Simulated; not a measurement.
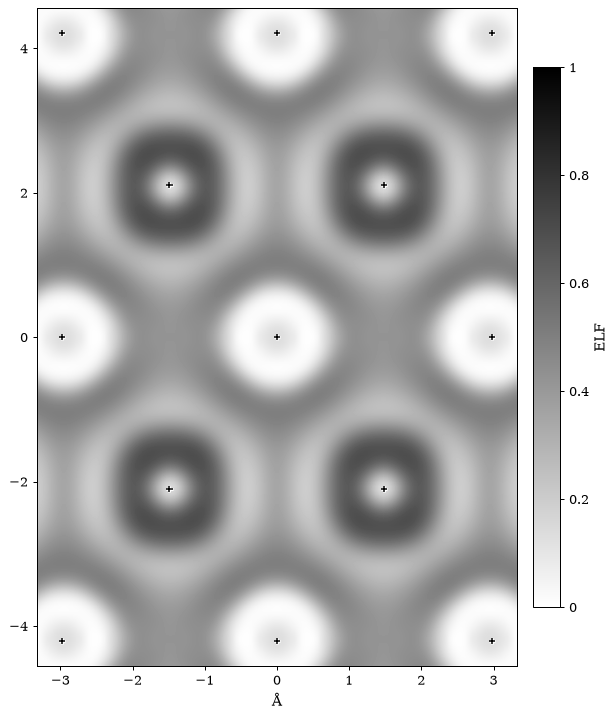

The ELF on a plane through atoms (crosses mark nuclei in the plane).

These are results of DFT PBEsol, scalar-relativistic, plane waves, PAW, not measurements.

Candidates:
A. Si$_{11}$W$_{8}$, a = 5.82 Å, b = 5.85 Å, c = 8.74 Å, α = 71.76°, β = 80.94°, γ = 81.46°. Space group P1; a generated structure, not necessarily the stable one.
B. MgO$_{2}$, a = 5.09 Å, b = 5.09 Å, c = 5.09 Å, α = 78.12°, β = 78.12°, γ = 78.12°. Space group R-3m; a cell that goes back to a database of computed crystals (as listed there, or changed since), not necessarily the ambient phase; not relaxed (largest force 0.3 eV/Å); computed pressure about −5 GPa in this cell.
C. AlRu, a = 2.98 Å, b = 2.98 Å, c = 2.98 Å, α = 90.00°, β = 90.00°, γ = 90.00°. Space group Pm-3m; a cell that goes back to a database of computed crystals (as listed there, or changed since), not necessarily the ambient phase; computed without spin polarisation.

Q: Which candidate gave the map?

A: Candidate C: AlRu on the (101̄) plane of the conventional cell, which holds Al and Ru. Al–Ru (2.58 Å): the ELF is about 0.40 at the midpoint.

Wall times: PBEsol cell relaxation (2 atoms), 3.3 s on 4 threads; PBEsol single point (2 runs, 12 to 19 atoms), 18 to 57 s each on 2 to 4 threads. They ran on various Arm Neoverse and Intel Xeon processors. The times give a sense of scale, and aren't a controlled comparison. The hosts were shared, and the program was a development build.
